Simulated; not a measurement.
System: Ge, space group P6_3/mmc (No. 194).

Starting cell:
```xyz
8
Lattice="-2.0021 -3.4677 0.0000 2.0021 -3.4677 0.0000 0.0000 0.0000 13.1450" Properties=species:S:1:pos:R:3 pbc="T T T"
Ge    0.0000    0.0000    2.0612
Ge    0.0000    0.0000    4.5113
Ge    0.0000    0.0000    8.6338
Ge    0.0000    0.0000   11.0838
Ge    0.0000   -4.6236    1.2375
Ge    0.0000   -2.3118    5.3351
Ge    0.0000   -2.3118    7.8100
Ge    0.0000   -4.6236   11.9076
```

Computed with an electronic-structure code: rigid slide of a crystal across a plane by tilting cell vector c, one fault a cell, unrelaxed, by plane-wave density functional theory with PAW datasets, free energies less that of the undisturbed cell; scalar-relativistic. Level: PBEsol, no spin polarisation.

| setting | value |
| --- | --- |
| wave cutoff | 420 eV |
| k mesh | 11×11×3 |
| occupations | Gaussian |
| smearing width | 0.15 eV |
| k shift | (0, 0, 0) (mesh steps) |
| start | relaxed |
| height of the cut | 0 (fraction of cell vector c) |
| slip vector | (1, 1) (multiples of cell vectors a and b) |

The points at slip 0.5833, 0.6667, 0.75, 0.8333 and 0.9167 follow from computed ones by symmetry.

Predict the fault energy, shear traction and gap on the k mesh against slip. The slip takes the values 0.0000, 0.0833, 0.1667, 0.2500, 0.3333, 0.4167, 0.5000, 0.5833, 0.6667, 0.7500, 0.8333, 0.9167.

The highest fault energy among the points, a lower bound to the barrier to rigid slip along this vector, is 1450 mJ/m² at slip 0.333; a local minimum of 1250 mJ/m² at slip 0.5 lies on this line, which needn't make it a metastable fault. The shear traction goes from 0.00 GPa at slip 0.0000 to −5.10 GPa at 0.9167, not monotonically, with a high of 10.05 GPa at 0.1667 and a low of −10.05 GPa at 0.8333. The gap on the k mesh is closed at 11 of the 12 points and is largest, 0.037 eV, at 0.0000. The spacing at cut is 2.47 Å.

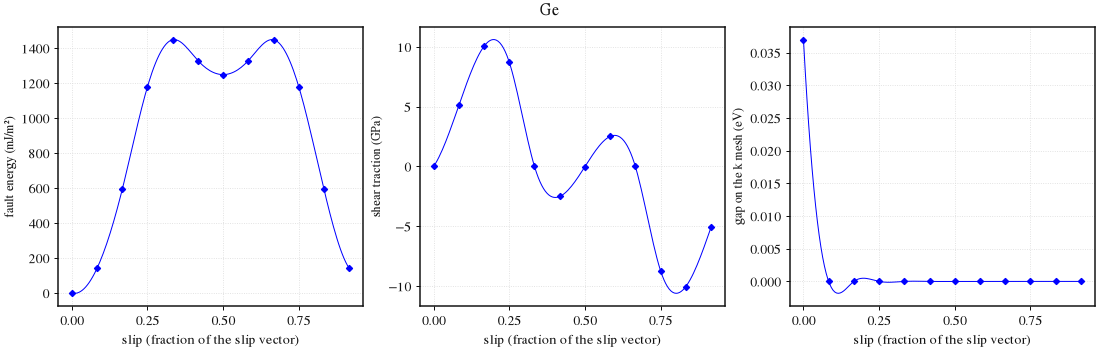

Caveats: odd k mesh can miss points on the zone edge.

Timing: 7 of the runs behind this (PBEsol single point; inputs of 8 atoms) took 9.5 to 77 s of wall time each (median 53 s), on 2 threads of Arm Neoverse V1. Launch command: `dft run input.yaml --threads 2 --pin off --max-ram 5120MiB --backend cpu --events-out ev --progress --plain --runs-dir out`. The hosts were shared, and the program was a development build.
